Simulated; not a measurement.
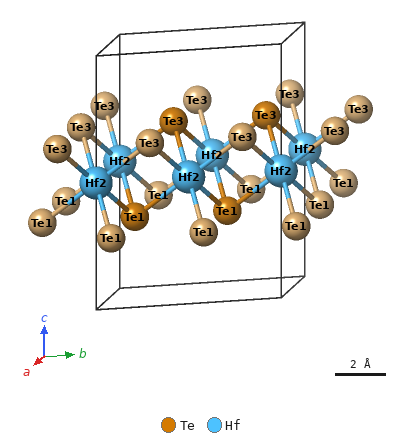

Figure 1. The input geometry (ball-and-stick view of the 1 × 2 repeat of the cell, with the vacuum cut short, seen slightly off an axis; neighbours outside the cell are drawn fainter; atoms are numbered from 1 in the order of the input). An atom can appear more than once, as a periodic image.

HfTe2: single-point calculation

System: HfTe2 (slab, 3 atoms in the cell).
Method: DFT, PBE, dispersion d3bj, plane waves, PAW, PAW set soft_1, Ueff = 1 eV on Hf d, no spin polarisation.

The structure derives from a Materials Project entry. Figures and captions count atoms from 1; the log counts them from 0 in places.

The input:
```yaml
crystal:
  lattice:
    - [3.9029809559, 0.0, 0.0]
    - [-1.9514904779, 3.3800806583, 0.0]
    - [0.0, 0.0, 20.5925545499]
  atoms:
    - { symbol: Te, position: [0.6666666667, 0.3333333333, 0.1942449632] }
    - { symbol: Hf, position: [0.0, 0.0, 0.2814744164] }
    - { symbol: Te, position: [0.3333333333, 0.6666666667, 0.3687038697] }
basis:
  ecutwfc: 420
kpoints:
  mp_grid: { grid: [9, 9, 1], shift: [0.5, 0.5, 0.0] }
hamiltonian:
  xc: pbe
  pseudopotentials: { kind: paw, paw: { folder: soft_1 } }
  dispersion: d3bj
  hubbard: { sites: [{ species: Hf, l: d, u_eff: 1.0 }], double_counting: fll }
scf:
  occupations: { method: gaussian, width: 0.1 }
output:
  forces: true
  eigenvalues: true
efield:
  axis: 3
  dipole_correction: true
  ramp_width: 0.04
```

Command:
```bash
dft run input.yaml --threads 2 --pin off --max-ram 6144MiB --backend cpu --events-out ev --progress --plain --runs-dir out
```

The program's output:
```
Warning: crystal.symmetry: narrowed to the stabiliser of the k-point mesh — unitary ops 6 → 2; excluded 4 operations that carry a point of the 9×9×1 mesh (shift [0.5, 0.5, 0]) off the mesh (the run samples exactly the mesh kpoints.mp_grid names, as under crystal.symmetry.detect: false, and its converged state has the mesh's symmetry, not the crystal's; ε∞, the Born charges and the force constants of a linear response (`dielectric:` by the response, `phonons.method: dfpt`) are averaged over those of the crystal's operations that the state keeps within a tolerance, where `mesh_tensors`, `unaveraged_element` or `gamma_mean_max_change_ev_ang2` stands beside them; a row that `dielectric.field_direction` solves alone is averaged likewise, with nothing beside; a Γ-centred mesh of equal divisions is mapped onto itself by every operation and keeps the whole group, as does a half-shifted one under kpoints.further_shifts: images)
Te: projections on atomic orbitals take those of the free atom [Kr] 4d10 5s2 5p4, of charge +0.00 (hamiltonian.pseudopotentials.projection_atoms); the dataset's partial waves leave at most 7.8e-6 of an orbital's norm unspanned inside its sphere
Hf: projections on atomic orbitals take those of the free atom [Kr 4d10] 4f14 5s2 5p6 5d2 6s2, of charge +0.00 (hamiltonian.pseudopotentials.projection_atoms); the dataset's partial waves leave at most 4.9e-5 of an orbital's norm unspanned inside its sphere
Engine: dft, x86_64-unknown-linux-gnu
Pseudopotentials: kind: paw
Pseudopotential: Te, paw, valence charge 16, recommended cutoff 420 eV (normal), [file]
Pseudopotential: Hf, paw, valence charge 26, recommended cutoff 420 eV (normal), [file]
Functional definition: PBE
  parameter kappa = 0.804
  parameter beta = 0.06672455060314922
  exchange = pbe_x(kappa = kappa, mu = beta*pi^2/3)
  correlation = pbe_c(beta = beta)
Crystal: 3 atoms, lattice volume = 271.665 Å³
Basis set: ecut = 420 eV, 5397 PW (Γ), exchange–correlation on 54×54×288 points (8 copies of the dense FFT grid, shifted against one another)
Bands: 35, of which v1, the nominal top of the filled ones, is band 29 counted from 1 (28 counted from 0)
Symmetry: 2 space group operations
k-points: 25 of 81 (time reversal used)
Non-local potential: Te, projectors of the file, l = 0: 2, l = 1: 2, l = 2: 2, l = 3: 1
Non-local potential: Hf, projectors of the file, l = 0: 3, l = 1: 2, l = 2: 2, l = 3: 3
PAW form: soft (Blöchl's): semilocal exchange-correlation on the pseudo side does not see the compensation charge
PAW one-centre angular grid: Te, 590 points (default); XC on 64 Gauss nodes
PAW one-centre angular grid: Hf, 590 points (default); XC on 64 Gauss nodes
Initial density: superposition of atomic densities (neutral atoms: chi_scale 0, normalization atom)
Initial wavefunctions: pseudopotential atomic-orbital guess
Functional: x = pbe(κ = 0.804, μ = 0.2195149727645171), c = pbe(β = 0.06672455060314922)
iter 1 solved again at ethr=2.48e-3 eV; its pass at ethr=3.10e-3 eV (dr2=1.44e0 eV) is discarded
SCF iter   1: F=—  HF=-29684.934083 eV  |F-HF|=—  |Δ(HF+E_count)|=         —  Δρ=1.83e-2  dr2=1.42e0  ethr=2.48e-3  p=-0.000 e·Å  D=-3.87e-8 V/Å  ΔV_dip=0.00 eV  dr2_dipole=1.70e-10  V_vac-E_F(+/−)=5.36/5.36 eV  ⟨swp⟩=1.0  Hψ=5130  notcnv=0
efield: sawtooth ramp at fractional position 0.7615 (placed from the atoms, in the widest stretch of the axis that holds none; the zero of the levels goes with the place), width 0.0400; the density the first Hamiltonian is built on has a dipole p = -0.000 e·Å; the dipole correction subtracts the counter field D = -3.87e-8 V/Å, which shifts the + side's vacuum level by +0.00 eV against the − side's; the planar-averaged density in the ramp window peaks in size at 4.3e-6 e/Å³
preconditioner: auto → LDOS  [insulator: Δε(μ)=0.131 eV  Ē_g=11.283 eV  σ=0.100 eV  W_gap=0.64  n_scr=54 (ndim 8)  ℏωp=12.3 eV  f_vac=0.644  D(μ)=0.31/eV (n_scr^D=2)  ε∞_Penn≈2.2  β→1.0]
SCF iter   2: F=—  HF=-29685.012109 eV  |F-HF|=—  |Δ(HF+E_count)|=   7.80e-2  Δρ=1.49e-2  dr2=1.32e0  ethr=2.45e-3  p=0.000 e·Å  D=4.43e-5 V/Å  ΔV_dip=-0.00 eV  dr2_dipole=9.38e-8  V_vac-E_F(+/−)=4.46/4.46 eV  ⟨swp⟩=5.0  Hψ=2696  notcnv=0  defer=10
SCF iter   3: F=—  HF=-29684.704327 eV  |F-HF|=—  |Δ(HF+E_count)|=   3.08e-1  Δρ=3.94e-3  dr2=8.83e-2  ethr=2.27e-3  p=-0.000 e·Å  D=-6.21e-6 V/Å  ΔV_dip=0.00 eV  dr2_dipole=1.13e-8  V_vac-E_F(+/−)=4.49/4.49 eV  ⟨swp⟩=3.1  Hψ=1681  notcnv=0  defer=25
SCF iter   4: F=—  HF=-29684.674931 eV  |F-HF|=—  |Δ(HF+E_count)|=   2.94e-2  Δρ=1.48e-3  dr2=4.31e-3  ethr=1.52e-4  p=-0.000 e·Å  D=-2.44e-5 V/Å  ΔV_dip=0.00 eV  dr2_dipole=2.33e-8  V_vac-E_F(+/−)=4.61/4.61 eV  ⟨swp⟩=2.1  Hψ=1567  notcnv=0  defer=27
SCF iter   5: F=—  HF=-29684.674342 eV  |F-HF|=—  |Δ(HF+E_count)|=   5.88e-4  Δρ=3.67e-4  dr2=1.69e-4  ethr=7.43e-6  p=0.000 e·Å  D=7.95e-6 V/Å  ΔV_dip=-0.00 eV  dr2_dipole=7.91e-9  V_vac-E_F(+/−)=4.57/4.57 eV  ⟨swp⟩=3.0  Hψ=1777  notcnv=0  defer=27
SCF iter   6: F=—  HF=-29684.674498 eV  |F-HF|=—  |Δ(HF+E_count)|=   1.56e-4  Δρ=1.17e-4  dr2=5.96e-5  ethr=2.91e-7  p=-0.000 e·Å  D=-1.62e-5 V/Å  ΔV_dip=0.00 eV  dr2_dipole=1.58e-8  V_vac-E_F(+/−)=4.56/4.56 eV  ⟨swp⟩=2.1  Hψ=1554  notcnv=0  defer=27
SCF iter   7: F=—  HF=-29684.674560 eV  |F-HF|=—  |Δ(HF+E_count)|=   6.16e-5  Δρ=5.11e-5  dr2=3.25e-6  ethr=1.03e-7  p=0.000 e·Å  D=2.89e-6 V/Å  ΔV_dip=-0.00 eV  dr2_dipole=7.57e-10  V_vac-E_F(+/−)=4.57/4.57 eV  ⟨swp⟩=2.7  Hψ=1565  notcnv=0  defer=27
SCF iter   8: F=—  HF=-29684.674572 eV  |F-HF|=—  |Δ(HF+E_count)|=   1.17e-5  Δρ=1.34e-5  dr2=2.87e-7  ethr=5.60e-9  p=-0.000 e·Å  D=-3.92e-6 V/Å  ΔV_dip=0.00 eV  dr2_dipole=9.71e-10  V_vac-E_F(+/−)=4.57/4.57 eV  ⟨swp⟩=2.1  Hψ=1577  notcnv=0  defer=27
SCF iter   9: F=-29684.674573 eV  HF=-29684.674573 eV  |F-HF|=8.66e-8  |Δ(HF+E_count)|=   1.24e-6  Δρ=3.09e-6  dr2=1.24e-8  ethr=1.72e-10  p=0.000 e·Å  D=2.93e-6 V/Å  ΔV_dip=-0.00 eV  dr2_dipole=5.57e-10  V_vac-E_F(+/−)=4.57/4.57 eV  ⟨swp⟩=13.0  Hψ=4801  notcnv=0
SCF 1 converged in 9 iterations: F = -29684.674573 eV  dr2 = 1.24e-8
  greatest PAW one-centre occupation: 0.999 electrons in one spin orbital (limit 2), on the Hf atom at site 1 (counted from 0), in its partial waves of l = 0
SCF converged after 9 iterations
Free energy (F): -29684.674573 eV
Harris-Foulkes:  -29684.674573 eV  (|F-HF|=8.66e-8)
Internal energy: -29684.671608 eV  (E = F + TS)
E sigma→0 (E₀):  -29684.673091 eV
Entropy (-TS):   -0.002965 eV (-0.988 meV/atom)
Fermi energy:    0.618002 eV
Dipole field:    D = -0.000024 V/Å  (p = -0.000037 e·Å, saw-weighted, corrected)
Work function:   Φ+ = 4.5661 eV   Φ− = 4.5656 eV
Levels:          The Fermi level and band energies are counted from a zero that moves with the ramp; work functions are not
--- Per-component energies (eV) ---
  E_band       = -1271.238379
  E_kinetic    = 749.954917
  E_local      = -56229.565557  (includes V_loc(G=0)·N_el)
  E_nonlocal   = 193.553712
  E_hartree    = 27663.067117
  E_xc         = -509.889556
  E_vxc        = -456.657118  (∫ρ·V_xc dr)
  E_hubbard    = 0.977993  (on-site DFT+U / exact-exchange correction)
  E_vhub       = 0.525998  (the Hubbard potential's part of the band-sum identity)
  E_paw        = -17042.355052  (= ΣΔE_a)
  E_vpaw       = -855.183511  (= ΣTr[D̂ρ^β])
  E_aug_tail   = 0.000262  (compensation charges beyond the density's cutoff)
  E_efield     = 0.000000  (sawtooth field / dipole correction)
  E_vefield    = 0.000000  (∫n·V_field dr)
  E_ewald      = 15490.499109
  E_disp       = -0.914554  (pairwise vdW)
  E_smearing   = -0.002965  (= −TS)
  E_closure    = -0.000000  (closes the sum)
  Σ components = -29684.674573   (vs F -29684.674573, Δ=0.00e0)
--- Forces (eV/Å), atoms counted from 1 ---
  atom   1  Te     0.01949355    -0.01125461    -0.02797768
  atom   2  Hf    -0.00000050     0.00000029    -0.00001598
  atom   3  Te    -0.01949304     0.01125431     0.02800122
  max |Σ_I F_I| component: 7.56e-6 eV/Å
--- Band table (eV; the first three rows and the last of 25) ---
  k-point 0: bands = ["-62.5900", "-35.8572", "-35.8567", "-35.8541", "-35.8531", "-35.8383", "-35.8377", "-35.8328", "-35.8325", "-35.8250", "-35.8245", "-31.1709", "-31.1675", "-31.1527", "-12.5558", "-12.5334", "-12.5276", "-12.5177", "-12.5116", "-12.5105", "-12.5074", "-11.4833", "-10.5346", "-3.9942", "-1.9134", "-1.4263", "-0.7530", "0.0053", "0.4527", "1.5480", "1.9358", "2.0824", "4.1017", "4.4900", "4.6270"]
  k-point 1: bands = ["-62.5897", "-35.8562", "-35.8559", "-35.8546", "-35.8519", "-35.8389", "-35.8378", "-35.8331", "-35.8322", "-35.8243", "-35.8238", "-31.1894", "-31.1728", "-31.1486", "-12.5528", "-12.5362", "-12.5244", "-12.5188", "-12.5131", "-12.5109", "-12.5083", "-11.1651", "-10.4136", "-3.6495", "-2.5449", "-1.5798", "-1.3235", "-0.6377", "-0.1852", "1.3334", "2.3009", "2.6222", "3.7539", "4.3142", "5.1724"]
  k-point 2: bands = ["-62.5890", "-35.8572", "-35.8546", "-35.8536", "-35.8504", "-35.8394", "-35.8381", "-35.8335", "-35.8319", "-35.8234", "-35.8228", "-31.2171", "-31.1776", "-31.1417", "-12.5494", "-12.5397", "-12.5239", "-12.5179", "-12.5156", "-12.5108", "-12.5063", "-10.6899", "-10.2368", "-3.5322", "-3.0103", "-2.5292", "-1.5359", "-0.9270", "-0.5972", "0.9815", "2.6437", "3.0544", "4.0095", "4.5354", "5.2441"]
  k-point 24: bands = ["-62.5880", "-35.8588", "-35.8538", "-35.8536", "-35.8496", "-35.8375", "-35.8359", "-35.8353", "-35.8342", "-35.8219", "-35.8208", "-31.2460", "-31.1781", "-31.1366", "-12.5461", "-12.5429", "-12.5280", "-12.5161", "-12.5160", "-12.5097", "-12.5025", "-10.2221", "-9.9539", "-4.5952", "-3.3194", "-2.1713", "-1.6679", "-1.4283", "-0.4910", "0.5286", "3.1983", "3.2513", "3.9607", "4.7748", "4.8446"]
Occupation matrices written to [file]
```

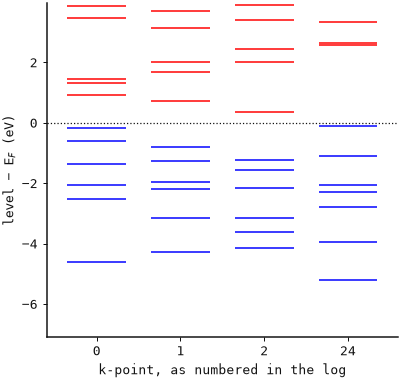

Figure 2. Kohn–Sham levels near the Fermi level (dotted) at the few k-points that the log prints; levels within 0.02 eV of each other stand side by side. The system is metallic on the full mesh.

Summary:

| quantity | value |
| --- | --- |
| outcome | converged |
| electrons treated | 58 |
| free energy | −29684.6746 eV |
| Fermi energy | 0.618 eV |
| gap on the k-point mesh | none (metallic) |
| largest force (length of the vector) | 0.036 eV/Å |
| hardware | 2 threads of Intel Xeon @ 2.50GHz (Skylake/Cascade Lake), 189 GiB of memory available, shared host |
| wall time | 26 s (CPU time 49 s) |
| peak memory | 0.65 GiB |

Remarks:

Settings chosen away from the usual ones: kpoints.mp_grid.shift set to [0.5, 0.5, 0.0]; hamiltonian.hubbard set to {"sites": [{"species": "Hf", "l": "d", "u_eff": 1.0}], "double_counting": "fll"}. The program warns: the k-point mesh lowers the symmetry that the run can use. Spin–orbit coupling is left out, which matters for Hf.
